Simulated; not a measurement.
Consider this structure.

```cif
data_structure
_symmetry_space_group_name_H-M 'P 1'
_symmetry_Int_Tables_number 1
_cell_length_a 3.2280
_cell_length_b 3.2280
_cell_length_c 3.1960
_cell_angle_alpha 90.000
_cell_angle_beta 90.000
_cell_angle_gamma 90.000
_cell_volume 33.30
loop_
_atom_site_label
_atom_site_type_symbol
_atom_site_fract_x
_atom_site_fract_y
_atom_site_fract_z
_atom_site_occupancy
In1 In 0.50000 0.50000 0.50000 1
Rh1 Rh 0.00000 0.00000 0.00000 1
```

### What does this file describe?

The solid is InRh. Strictly the space group is P4/mmm (No. 123, within 0.01 Å). It is a distorted form of a primitive cubic structure, space group Pm-3m (No. 221) within 0.25 Å: caesium chloride (CsCl, B2) type. With Z = 1, the cell contains 1 In, 1 Rh. Each In atom has eight Rh in a cubic arrangement at 2.79 Å around it. Rh is linked to eight In in a cubic arrangement at 2.79 Å. The bonds build a three-dimensional framework.

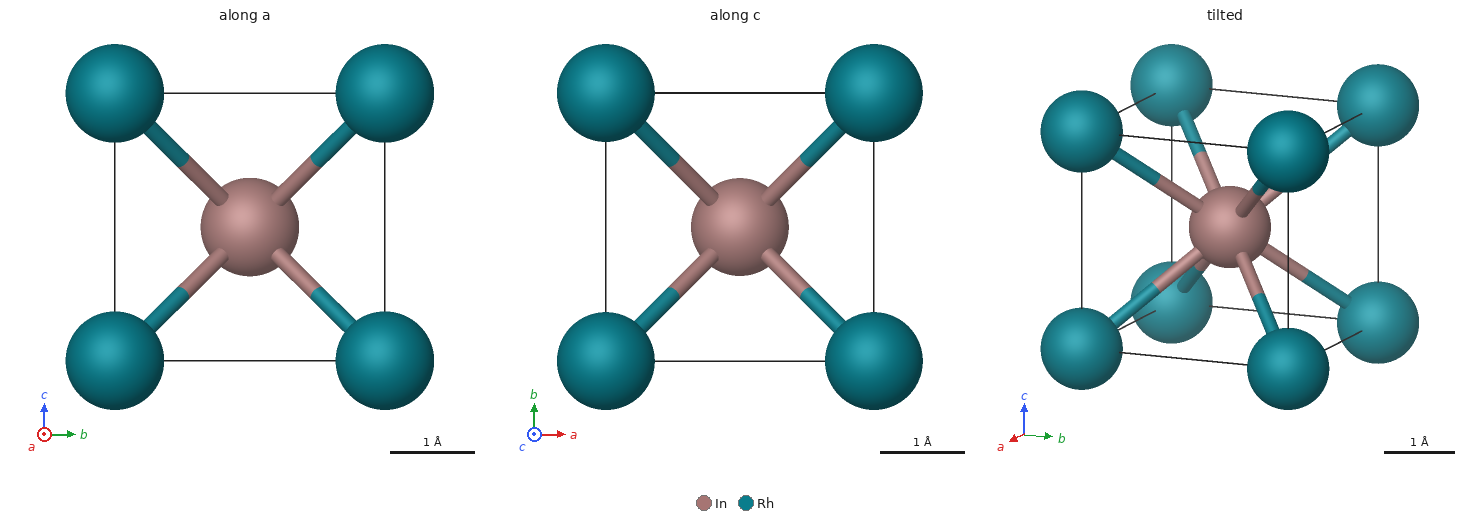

The image is a ball-and-stick drawing of a crystal, viewed along the a axis, along the c axis and slightly off an axis. The frame is the unit cell; atoms at its boundary are shown with their periodic copies.

Its origin is a structure as deposited in the Crystallography Open Database. The cell was then strained or its atoms displaced on purpose. It went into a calculation with the program.

At this level of theory the cell isn't at rest (stretched, at -4 GPa), so its distances can differ from those at equilibrium, the more so the softer the solid.

Cost: the run behind this (2 atoms in its input) took 26 s on one thread of Arm Neoverse V1, with a peak memory of 0.73 GiB. The command was `dft run input.yaml --threads 1 --pin off --max-ram 3072MiB --backend cpu --events-out ev --progress --plain --runs-dir out`. The host was shared, so the time is rough. The program was a development build.
